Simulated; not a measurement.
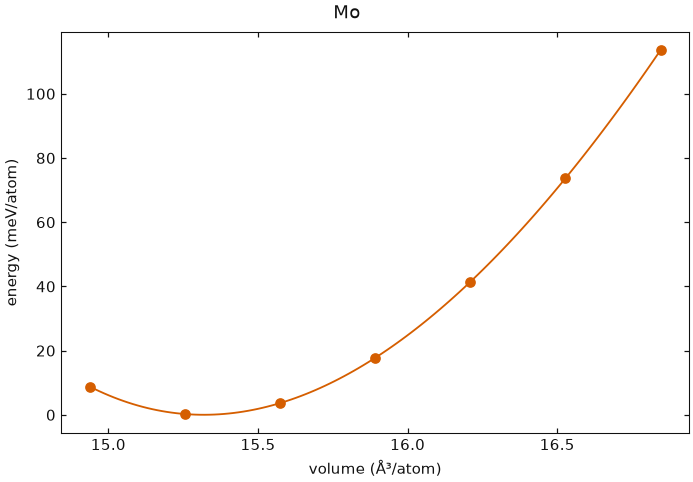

The picture above shows the energy against volume for Mo, space group Im-3m (No. 229).

Starting cell:
```xyz
1
Lattice="-1.5838 1.5838 1.5838 1.5838 -1.5838 1.5838 1.5838 1.5838 -1.5838" Properties=species:S:1:pos:R:3 pbc="T T T"
Mo    0.0000    0.0000    0.0000
```

Computed with an electronic-structure code: plane-wave DFT, no spin polarisation; energies at scaled volumes of the given cell, shape and fractions fixed, counted from the fit's minimum, third-order Birch-Murnaghan fit. Level: PBEsol.

- k mesh: 12×12×12
- occupations: Fermi–Dirac
- smearing width: 0.05 eV
- potentials: built-in PAW
- wave cutoff: 420 eV
- density cutoff: 1680 eV

From this curve and the settings, what does the calculation give for the pressure at the same points?

The pressure falls from 7.52 GPa at volume 14.94 Å³/atom to −21.93 GPa at 16.85 Å³/atom, and changes sign near 15.32 Å³/atom.

```csv
volume (Å³/atom),pressure (GPa)
14.94,7.52
15.26,1.18
15.57,-4.51
15.89,-9.61
16.21,-14.18
16.53,-18.27
16.85,-21.93
```

A run of the PBEsol equation of state behind this took 16 s of wall time on one thread of Intel Xeon at 2.3 GHz. The host was shared with other jobs. The program was a development build.
